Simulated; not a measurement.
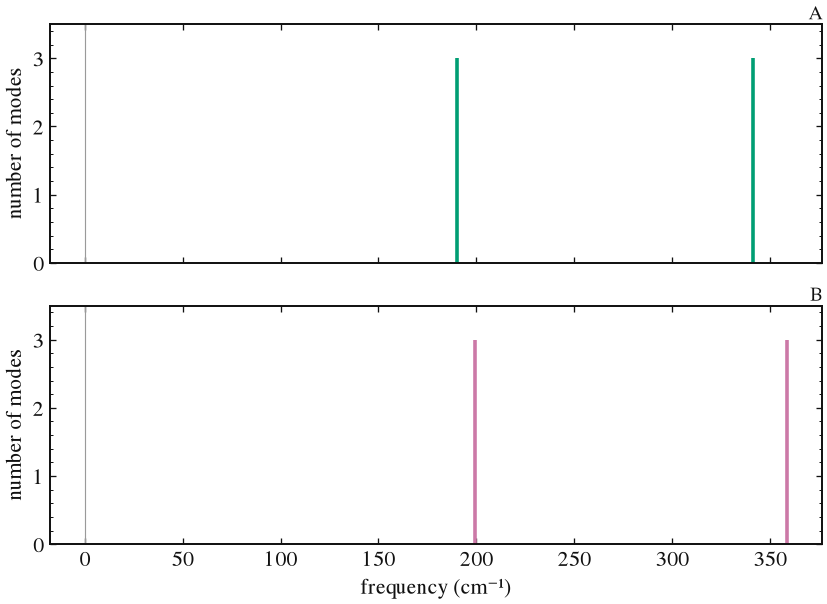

The figure compares two calculations of the zone-centre optical phonon frequencies (the three acoustic modes are left out). The first is for PIr₂, space group Fm-3m (No. 225).

The given structure:
```
P Ir
1.0
     0.00000    2.74473    2.74473
     2.74473    0.00000    2.74473
     2.74473    2.74473    0.00000
P Ir
1 2
Direct
  0.00000 0.00000 0.00000
  0.25000 0.25000 0.25000
  0.75000 0.75000 0.75000
```

Method: harmonic phonon frequencies at the zone centre with atoms at rest in the given cell, without the long-range term of polar modes, the three translations left out, imaginary frequencies are negative; plane waves with PAW datasets, Γ-centred k mesh. Level: LDA, no spin polarisation.

wave cutoff 420 eV; k mesh 14×14×14; occupations Fermi–Dirac; smearing width 0.15 eV; pressure 3 GPa; phonon method linear response.

In the second, the cell is compressed by 2.0 % in volume, to 13.51 Å³/atom, with shape and atoms relaxed (pressure 10 GPa against 3).

Q: Which of A and B is the second calculation, and what did the change do?

A: B. The highest mode rises from 341.1 to 358.7 cm⁻¹ (+5.2 %) and the lowest optical mode rises from 190.2 to 199.1 cm⁻¹ (+4.7 %). The shift of the highest mode amounts to a Grüneisen parameter of 2.50.

For both, limits of the calculation: metal sensitive to the k mesh.

Two timed runs behind this (LDA phonon) took 2 min of wall time each, on one thread of Arm Neoverse N1. Launch command: `dft run input.yaml --threads 1 --pin off --max-ram 3072MiB --backend cpu --events-out ev --progress --plain --runs-dir out`. The hosts were shared, so the times are rough. The program was a development build.
